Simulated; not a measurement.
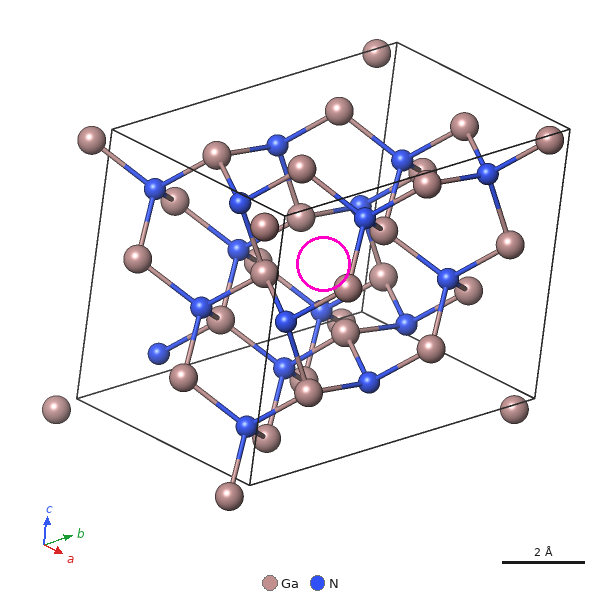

The figure gives a ball-and-stick picture of the atoms, viewed from a general direction. The outline marks the supercell. The host is GaN, in a cell of 36 sites, and the cell is neutral. A ring marks the defect's site.

Question: Spot the defect.

Answer: A nitrogen vacancy. Around the empty site lie four Ga at about 1.9 Å.

Level of theory and settings: unnamed code, DFT PBE, scalar-relativistic, plane waves, PAW, an energy cutoff of 420 eV, a 2×2×2 k-point grid, Gaussian smearing of 0.01 eV, collinear spins.

Question: Is the defect spin-polarised?

Answer: Yes, a net moment of 1.0 μB per cell in this solution.

The atoms were relaxed in the host's cell with DFT PBE, scalar-relativistic, plane waves, PAW.

The PBE relaxation behind this (35 atoms in its input) needed 54 s of wall time on 4 threads of Intel Xeon Platinum 8488C (Sapphire Rapids), with a peak memory of 2.1 GiB. The machine was shared with other jobs. The program was a development build.
